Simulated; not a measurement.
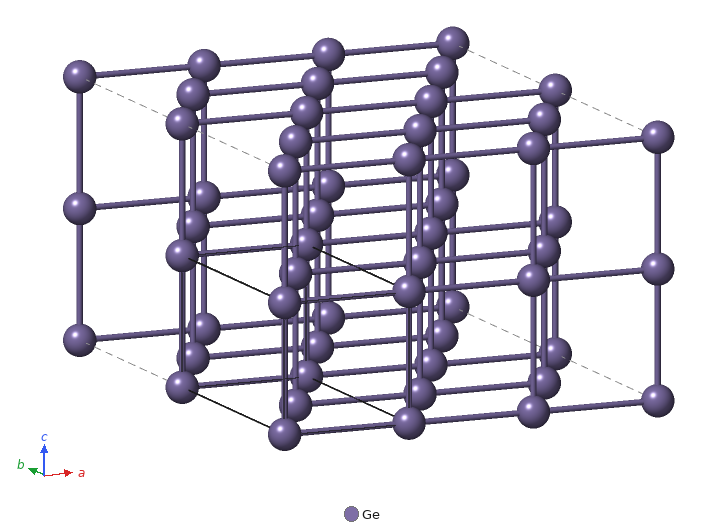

View slightly off an axis, drawn as a ball-and-stick model. The drawing covers 3×2×2 cells, and the solid lines enclose one conventional unit cell. Cell: a = 2.864 Å, b = 5.331 Å, c = 2.833 Å, α = 90.00°, β = 90.00°, γ = 90.00°.

What does the picture show?

- The element is germanium.
- The structure has Cmmm (No. 65) symmetry and a base-centred orthorhombic lattice.
- The cell holds two atoms.
- Ge bonds to four Ge in a square planar arrangement at about 2.8 Å.
- The contacts within bonding distance build Ge layers parallel to (010).

Its origin is a structure listed in the Materials Project. The cell was then strained or its atoms displaced on purpose. It was run through an electronic-structure code as a DFT input.

At this level of theory the cell isn't at rest (stretched, at -8 GPa), so its distances can differ from those at equilibrium, the more so the softer the solid.

Time and hardware: the r2SCAN single point behind this took 29 s on one thread of Intel Xeon Platinum 8259CL (Skylake/Cascade Lake), with a peak memory of 0.7 GiB. The host was shared with other jobs. The program was a development build.
